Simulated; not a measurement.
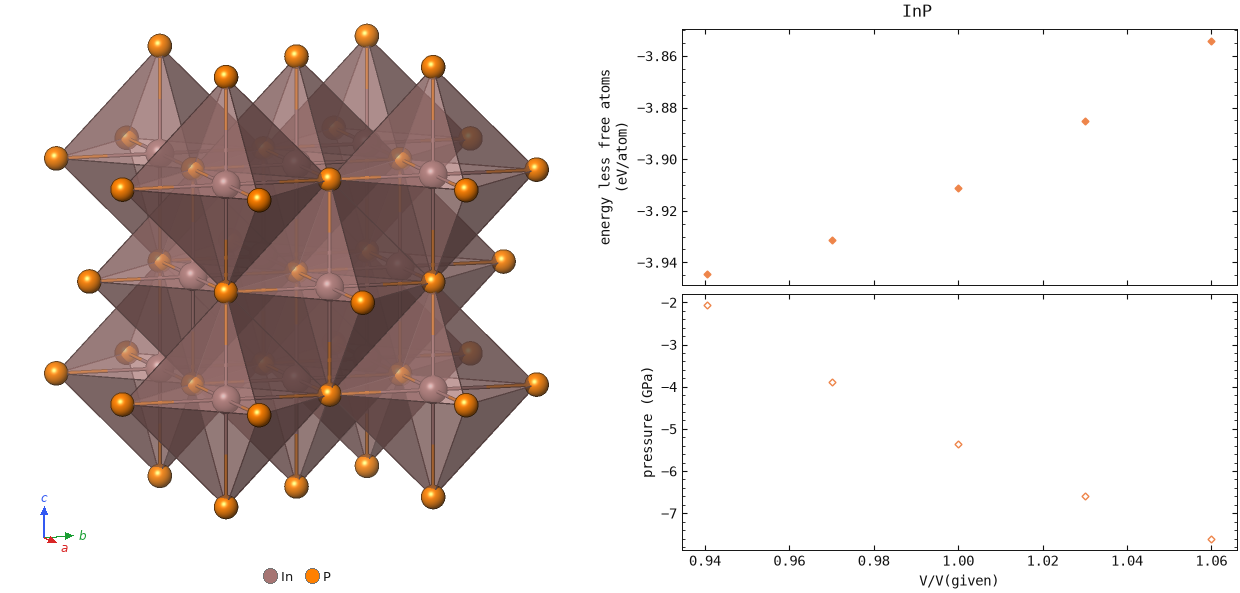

Method: periodic Kohn-Sham DFT of a crystal at fixed atoms, scaled to the stated factor times the given cell; pressure positive in compression, energy less spherical unpolarised free atoms. Level: PBE.

```
           setting              value
            method  all-electron LAPW
        relativity             scalar
            k mesh           11×11×11
       occupations        Fermi–Dirac
    smearing width            0.03 eV
basis error target    0.25 (meV/atom)
           nucleus           Gaussian
```

Cell as given: a = 4.038 Å, b = 4.038 Å, c = 4.038 Å, α = 60.00°, β = 60.00°, γ = 60.00°; 2 atoms.

Figure. Energy less free atoms and pressure against V/V(given) for InP, space group Fm-3m (No. 225). The conventional cell is drawn beside the plot.

V(given) is 23.27 Å³/atom.

The energy less free atoms rises from −3.9444 eV/atom at V/V(given) 0.941 to −3.8541 eV/atom at 1.060. The pressure falls from −2.072 GPa at V/V(given) 0.941 to −7.600 GPa at 1.060.

Keep in mind: the volumes run don't bracket the minimum of the energy, so any equilibrium value is extrapolated.

Timing: 5 timed runs behind this (inputs of 2 atoms) needed 11 to 15 s of wall time each (median 14 s), on one thread of AMD EPYC 7R43 (Zen 3), where recorded. Launch command of the longest: `dft run input.yaml --threads 1 --pin off --max-ram 3072MiB --backend cpu --events-out ev --progress --plain --runs-dir out`. Some hosts were shared, and the program was a development build.
